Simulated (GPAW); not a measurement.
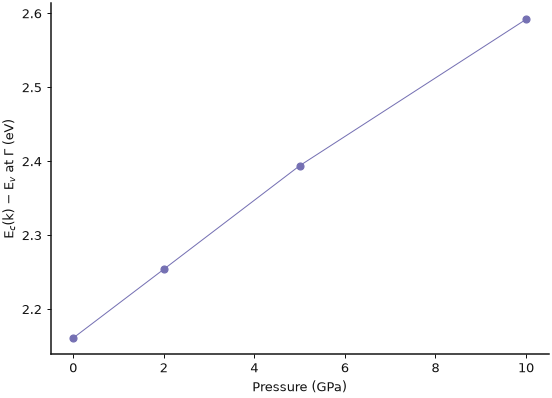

Lowest conduction level at Γ, counted from the valence-band top at Γ.

System: wurtzite ZnS, space group P6_3mc (No. 186), 4 atoms in the cell. Cell and atoms are relaxed at each pressure; at 0 GPa, a = 3.785 Å, c = 6.195 Å (hexagonal axes). Method: PBEsol, PAW data sets generated in the run's folder for this functional, no spin polarisation, no spin-orbit coupling, 5×5×3 k mesh, 600 eV cutoff, Fermi-Dirac smearing of 0.05 eV (GPAW).

> How does this level move from 0 GPa to 10 GPa?

Γ rises by 0.43 eV.

> What is the pressure coefficient?

A straight line through the points has a slope of +43 at Γ (meV per GPa).

The values:
| pressure | Γ (eV) | volume (Å³/atom) |
| --- | --- | --- |
| 0 GPa | 2.16 | 19.21 |
| 2 GPa | 2.25 | 18.78 |
| 5 GPa | 2.39 | 18.20 |
| 10 GPa | 2.59 | 17.39 |

Later steps reuse the first step's grids. LDA, GGA and most meta-GGA functionals understate gaps. The usual form of ZnS is zincblende, though both occur.

Timing: 4 timed runs behind this (PBEsol cell relaxation; inputs of 4 atoms) needed 3.1 to 3.7 min of wall time each, on one thread of Arm Neoverse V1. The hosts were shared, so the times are rough.
